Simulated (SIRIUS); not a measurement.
# SiC: 7 runs along one coordinate

System: SiC (P6₃mc, 4 atoms in the cell).
Method: Kohn-Sham DFT of a periodic cell, PBE, dojo-sr-pbe-0.4.1-standard, no spin polarisation (SIRIUS 7.12.0).

The 7 runs differ only in the geometry, by an even scaling of the cell at fixed fractional positions. The structure derives from an entry of the Crystallography Open Database.

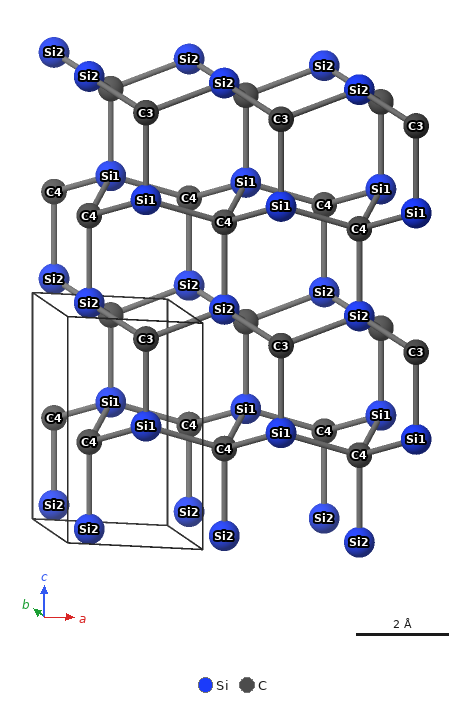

Figure 1. The structure of run 4 (ball-and-stick view of the cell of the calculation, repeated 3 × 2 × 2, seen slightly off an axis; atoms are numbered from 1 in the order of the input).

### Input of run 4
```
{
  "control": {
    "processing_unit": "cpu",
    "verbosity": 2,
    "num_bands_to_print": 15,
    "print_forces": true,
    "print_stress": true
  },
  "parameters": {
    "electronic_structure_method": "pseudopotential",
    "xc_functionals": ["XC_GGA_X_PBE", "XC_GGA_C_PBE"],
    "gk_cutoff": 9.1,
    "pw_cutoff": 18.2,
    "ngridk": [10, 10, 5],
    "shiftk": [0, 0, 0],
    "smearing": "fermi_dirac",
    "smearing_width": 0.0018374661,
    "num_bands": 15,
    "num_mag_dims": 0,
    "num_dft_iter": 100,
    "energy_tol": 1e-08,
    "density_tol": 1e-06
  },
  "iterative_solver": {
    "type": "davidson",
    "min_tolerance": 1e-10
  },
  "mixer": {
    "type": "anderson",
    "beta": 0.7,
    "max_history": 8
  },
  "settings": {
    "tol_ne": 1e-10
  },
  "unit_cell": {
    "lattice_vectors": [
      [1.0, 0.0, 0.0],
      [-0.5, 0.866025403771, 0.0],
      [0.0, 0.0, 1.641092327698]
    ],
    "lattice_vectors_scale": 5.8127975593,
    "atom_coordinate_units": "lattice",
    "atom_types": ["Si", "C"],
    "atom_files": {
      "Si": "Si.json",
      "C": "C.json"
    },
    "atoms": {
      "Si": [
        [0.6666666667, 0.3333333333, 0.5],
        [0.3333333333, 0.6666666667, 0.0]
      ],
      "C": [
        [0.6666666667, 0.3333333333, 0.885],
        [0.3333333333, 0.6666666667, 0.385]
      ]
    }
  }
}
```

Command:
```bash
upf_to_json Si.upf
upf_to_json C.upf
OMP_NUM_THREADS=1 sirius.scf --input=sirius.json --output=out.json --task=0
```

Lattice vectors (Å) and fractional positions of run 4:
```
   3.076000    0.000000    0.000000
  -1.538000    2.663894    0.000000
   0.000000    0.000000    5.048000
Si  0.666667  0.333333  0.500000
Si  0.333333  0.666667  0.000000
C   0.666667  0.333333  0.885000
C   0.333333  0.666667  0.385000
```

Run 6 has the same physical settings and fractional positions; its lattice vectors (Å) are:
```
   3.116478    0.000000    0.000000
  -1.558239    2.698949    0.000000
   0.000000    0.000000    5.114429
```

### Results, with one run withheld

| run | volume per atom (Å³) | free energy per atom, from the lowest run given (meV) | pressure (GPa) | gap on the mesh (eV) |
| --- | --- | --- | --- | --- |
| 1 | 9.721 | 45.46 | 19.43 | 2.39 |
| 2 | 9.927 | 24.09 | 13.66 | 2.42 |
| 3 | 10.134 | 9.81 | 8.42 | 2.46 |
| 4 | 10.341 | 1.98 | 3.67 | 2.49 |
| 5 | 10.548 | 0.00 | −0.65 | 2.52 |
| 6 | 10.755 | ? | ? | ? |
| 7 | 10.961 | 11.49 | −8.12 | 2.49 |

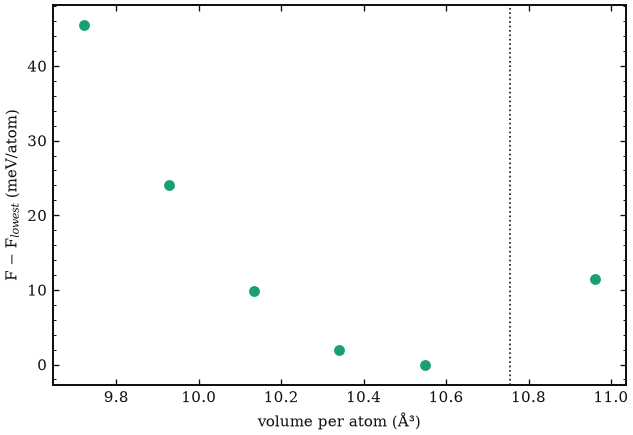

Figure 2. Free energy per atom of the runs given; the dotted line marks run 6.

Fit the runs given and predict run 6.

A cubic polynomial in V^(−2/3) (the Birch–Murnaghan form), fitted to the 6 runs given, misses them by at most 0.02 meV per atom. With x = V^(−2/3) − 0.21181 Å⁻², it reads F = 4.3576 + 2520.7 x + 3.6074e+05 x² + 12411 x³ (meV per atom). At run 6 it gives 3.37 meV per atom, and the run itself gives 3.33. The slope of the fit gives a pressure −dF/dV of −4.52 GPa there, and the run prints −4.56 GPa. The fit has its minimum at 10.518 Å³ per atom, where V d²F/dV² gives 212 GPa. Cell shape and fractional positions are held, so this is the stiffness under even scaling; the relaxed bulk modulus wasn't computed. The gap on the mesh lies between 2.39 eV (run 1) and 2.53 eV (run 6); run 6 has 2.53 eV. These are gaps of this functional on this mesh, which can miss the band edges; they aren't the measured gap.

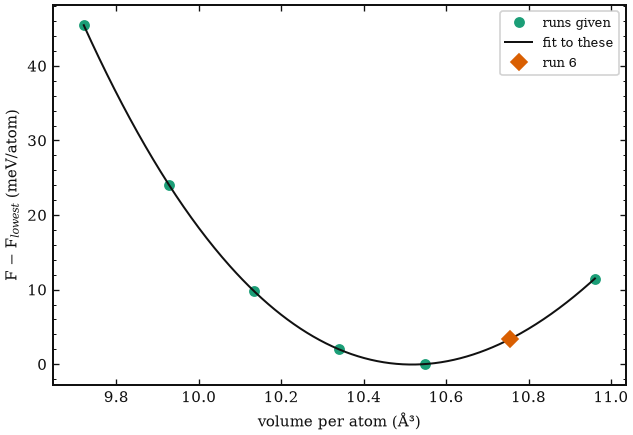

Figure 3. The fit and the withheld run.

### Some lines of the output (run 6)
```
[...]
[find] band gap (eV)                  :       2.52652775
[find] Efermi                         :       0.38227714
[find] Total energy                   :     -20.53807702 (Ha),     -41.07615404 (Ry)
[find] Free energy (E-TS)             :     -20.53807702 (Ha),     -41.07615404 (Ry)
[find] band gap (eV)                  :       2.52603279
[find] Efermi                         :       0.38227934
[find] Total energy                   :     -20.53807703 (Ha),     -41.07615406 (Ry)
[find] Free energy (E-TS)             :     -20.53807703 (Ha),     -41.07615406 (Ry)
[find] band gap (eV)                  :       2.52606034
[find] Efermi                         :       0.38227883
[find] band gap (eV)                  :       2.52608895
[find] Efermi                         :       0.38227782
[find] band gap (eV)                  :       2.52607486
[find] Efermi                         :       0.38227756
```

Time and hardware: 7 timed runs behind this (PBE single point; inputs of 4 atoms) took 51 to 58 s of wall time each (median 54 s), on one thread of Intel Xeon Platinum 8259CL (Skylake/Cascade Lake). The hosts were shared, so the times are rough.
